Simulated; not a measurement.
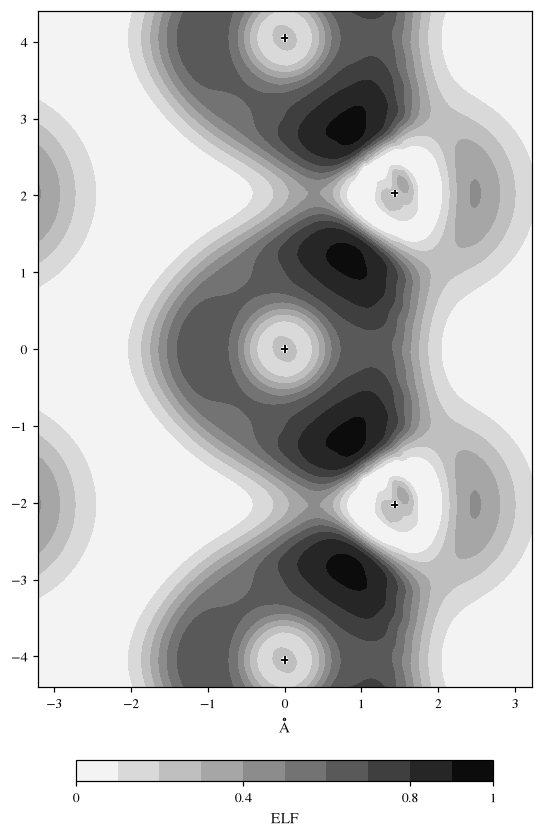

The electron localisation function on a plane through atoms (crosses mark nuclei in the plane).

Theory: DFT PBE, scalar-relativistic, plane waves, PAW.

Candidates:
A. AlAs, a = 5.73 Å, b = 5.73 Å, c = 5.73 Å, α = 90.00°, β = 90.00°, γ = 90.00°. Space group F-43m.
B. C, a = 2.47 Å, b = 2.47 Å, c = 12.79 Å, α = 90.08°, β = 89.92°, γ = 120.00°. Space group R-3m; a cell that goes back to a database of computed crystals (as listed there, or changed since), not necessarily the ambient phase.

> Which candidate gave the map?

Candidate A: AlAs on the (011) plane of the conventional cell, which holds As and Al. Al–As (2.48 Å): the ELF peaks at about 0.90 between the atoms; localised, covalent bonding.

Time and hardware: of two timed runs behind this (PBE cell relaxation), the shorter needed 9 s of wall time and the longer 41 s, on one thread of AMD EPYC 9R45 (Zen 5) or Arm Neoverse V1. Shared hosts; development build.
